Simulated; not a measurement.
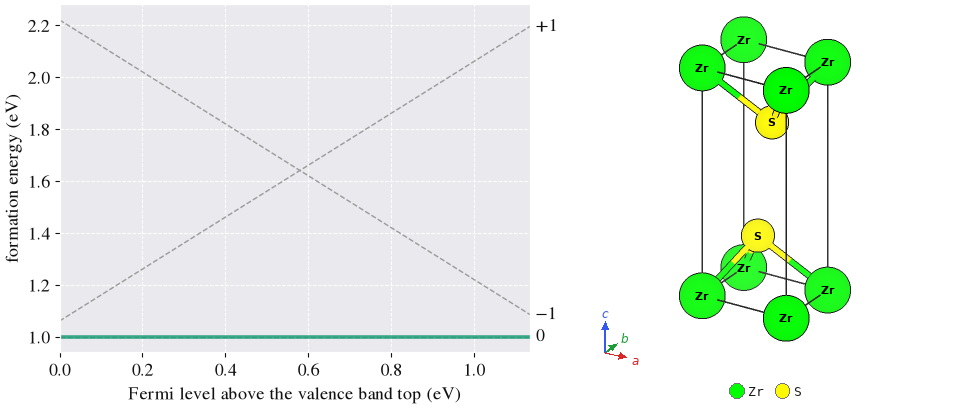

Formation energy of each charge state against the Fermi level for substitution (removed Zr, added Ti) in ZrS₂. The thick line follows the lowest charge state; the axis spans the host's computed gap. The cell is drawn beside the plot.

Of the charges run, 0 is the lowest at every Fermi level in the gap, so no transition level between them lies inside it. Of the charges run, the lowest is 0 at the valence band top, 0 at mid-gap and 0 at the conduction band bottom, 1.14 eV higher. With the Fermi level at mid-gap the formation energy is 1.0 eV against the elements' standard states.

Method: charge states of a point defect in a periodic supercell, each relaxed, energies over the elements' standard states with the Fermi level at the host's valence band top, point-charge and potential alignment terms added, no band filling term, levels over that top; plane waves with PAW datasets; energies extrapolated to zero smearing. Level: PBE, allowed.

host atoms in supercell 48; wave cutoff 420 eV; k mesh 2×2×2; occupations Gaussian; smearing width 0.01 eV; k shift (0.5, 0.5, 0.5) (mesh steps); start displacement 0 Å; defect kind substitution; removed element Zr; added element Ti; defect place (0, 0, 0) (fraction of the host cell vector); host gap 1.135 eV; static dielectric xx yy zz (53.02, 53.02, 3.73).

Cell as given: a = 3.685 Å, b = 3.685 Å, c = 6.758 Å, α = 90.00°, β = 90.00°, γ = 120.00°; 3 atoms.

Caveats: a crossing between the sampled k points may be missed; bands overlap; charged cell in a neutralising background; coarse k mesh; fractional moment from partly filled bands; narrow smearing for a metal; small supercell; starting moments lost; symmetry that the supercell leaves at the site kept.

Wall times with 48 atoms in the input: PBE single point, 25 s; PBE relaxation (3 runs), 3.2 to 5.4 min each. They ran on 4 threads of Intel Xeon Platinum 8375C (Ice Lake). Launch command: `dft run input.yaml --threads 4 --pin off --max-ram 6144MiB --backend cpu --events-out ev --progress --plain --runs-dir out`. The times give a sense of scale, and aren't a controlled comparison. The machines were shared, so the times are rough. The program was a development build.
